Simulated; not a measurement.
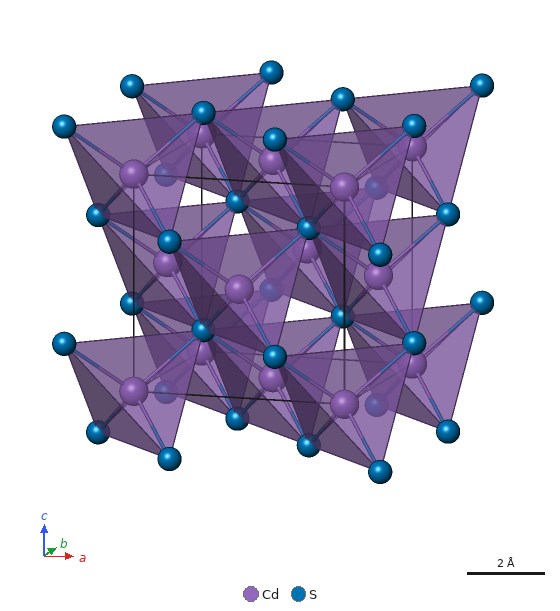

The starting point is a symmetric starting cell of CdS. The picture is a polyhedral view of the conventional cell (4 times the calculation's cell), seen slightly off an axis. Lengths and directions refer to the drawn axes.

Method: DFT PBE, scalar-relativistic, plane waves, PAW. Set-up: plane-wave cutoff 420 eV; k-point mesh 8 × 8 × 8; occupations gaussian; smearing width 0.02 eV; no spin polarisation.

Now this is done to it. The cell is strained by −7.9 % along [1 −1 1] and +10.1 % across it (volume +11.6 %) and atoms are displaced by 0.06 Å relative to the cell: Cd 0.06 Å along [1 −1 1], S 0.06 Å along [−1 1 −1]. No relaxation follows. The starting cell wasn't computed here and needn't be at equilibrium, so the pressure needn't be due to the change alone.

### What is the effect?

The pressure is −1.7 GPa (not all of it need come from the change, since the unchanged cell can be under pressure at this level too). The principal stresses (compression positive) are 6.1 GPa along [1 −1 1] and −5.6 GPa across it. The largest forces, 0.65 eV/Å, act on Cd and S; on the Cd atom it points along [1 −1 1]. The forces point along the displacements, not back (cosine 1.00). Some distances before and after: Cd–S 2.520 → 2.431 to 2.698 Å. The space group (tolerance 0.01 Å) goes from F-43m (No. 216) to R3m (No. 160).

The changed structure in the same view:

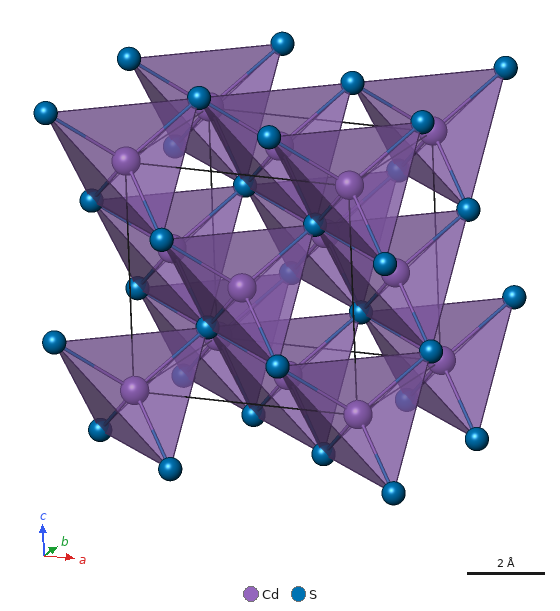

Time and hardware: the PBE single point behind this (2 atoms in its input) took 8.8 s (wall time) on one thread (processor not recorded). The command was `dft run input.yaml --threads 1 --pin off --max-ram 1331MiB --backend cpu --events-out ev --progress --plain --runs-dir out`. The program was a development build.
